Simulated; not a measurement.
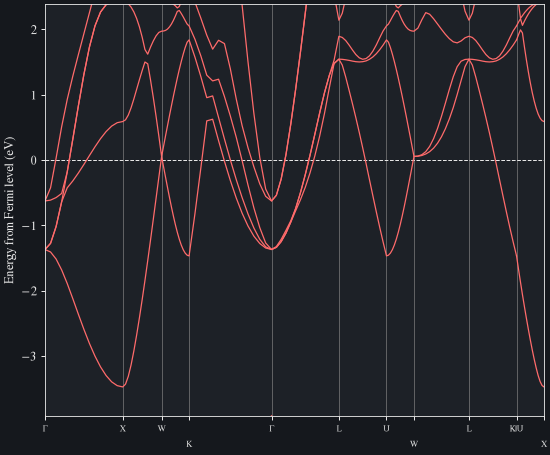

What does this figure show?

Band structure of rocksalt ZrS, space group Fm-3m, 2 atoms in the primitive cell (cubic a = 5.250 Å). Level of theory: r2SCAN, built-in PAW, no spin polarisation, no spin-orbit coupling, 9×9×9 k mesh, 500 eV cutoff, Fermi-Dirac smearing of 0.05 eV. Energies are counted from the Fermi level.

A metal: 5 bands cross the Fermi level along this path. At X the nearest levels lie 3.47 eV below and 0.59 eV above the Fermi level.

The PAW data sets were made with another functional.

Run time: the r2SCAN band structure behind this (2 atoms in its input) took 4 s (wall time) on 2 threads of Arm Neoverse V1, with a peak memory of 0.42 GiB. The host was shared with other jobs. The program was a development build.
